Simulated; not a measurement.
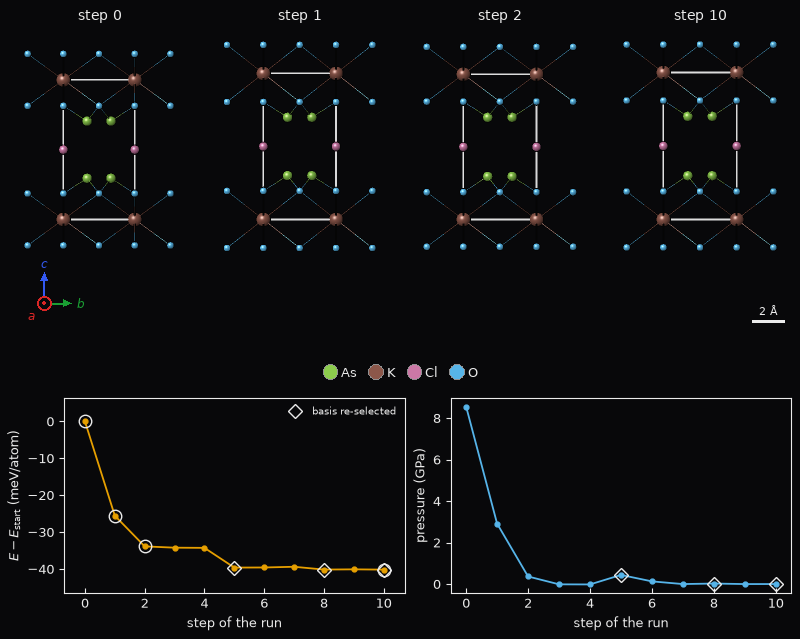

Frames of a relaxation of a crystal of KAs4ClO6 (set up in P6/mmm), marked on the history of the run. A ball-and-stick model of the cell of the calculation, seen along the a axis.

The start goes back to a measured structure.

Theory: DFT, PAW plane waves, PBE. (plane-wave cutoff 420 eV; k-point mesh 6 × 6 × 4; occupations fermi dirac; smearing width 0.1 eV; no spin polarisation; cell and atoms relaxed; force threshold 0.03 eV/Å; at most 40 steps)

> Describe the path.

The energy falls by 40.2 meV per atom in 7 accepted moves (10 points after the start). Largest force component: 1.8 eV/Å at the start, 0.00031 eV/Å at the end. The pressure goes from 8.56 to 0.00 GPa. At 3 points the geometry stayed and the basis and grid were re-selected for the new cell (energy shift of 5.3 meV per atom at most each time). The largest moves relative to the cell, 0.039 Å, are those of O atoms. Largest moves by element: O 0.039 Å, As 0.023 Å. Cl and K stay in place. The volume changes by +11.1 %, with a = b 5.182 → 5.323 Å (+2.7 %), c 8.774 → 9.236 Å (+5.3 %). Some distances before and after: K–O 3.063 → 3.190 Å, As–O 1.776 → 1.829 Å. Among the angles between lasting bonds that change: K–O–K 115.6° → 113.1°. The space group stays P6/mmm (No. 191). The run took 2.9 min on 2 threads of Arm Neoverse V1, on a shared host, peak memory 0.68 GiB. Energy changes below include the shifts from bases selected anew. From step 0 to 1: O atoms move most (0.09 Å), volume +8.5 %, energy −25.5 meV per atom. From step 1 to 2: O atoms move most (0.07 Å), volume +0.7 %, energy −8.3 meV per atom. From step 2 to 10: O atoms move most (0.02 Å), volume +1.7 %, energy −6.3 meV per atom.

```
step  E − E(0), meV/atom  largest force component, eV/Å  pressure, GPa  volume, Å³/atom                      note
   0                0.00                         1.8023           8.56           17.005                          
   1              -25.54                         1.0981           2.92           18.453                          
   2              -33.85                         0.2154           0.37           18.577                          
   3              -34.21                         0.0434          -0.01           18.518                          
   4              -34.26                         0.0047          -0.01           18.534                          
   5              -39.60                         0.0042           0.44           18.534  same geometry, new basis
   6              -39.57                         0.0033           0.13           18.749                          
   7              -39.38                         0.0021           0.00           18.856                          
   8              -40.14                         0.0026           0.03           18.856  same geometry, new basis
   9              -40.08                         0.0003           0.00           18.889                          
  10              -40.15                         0.0003           0.00           18.889  same geometry, new basis
```
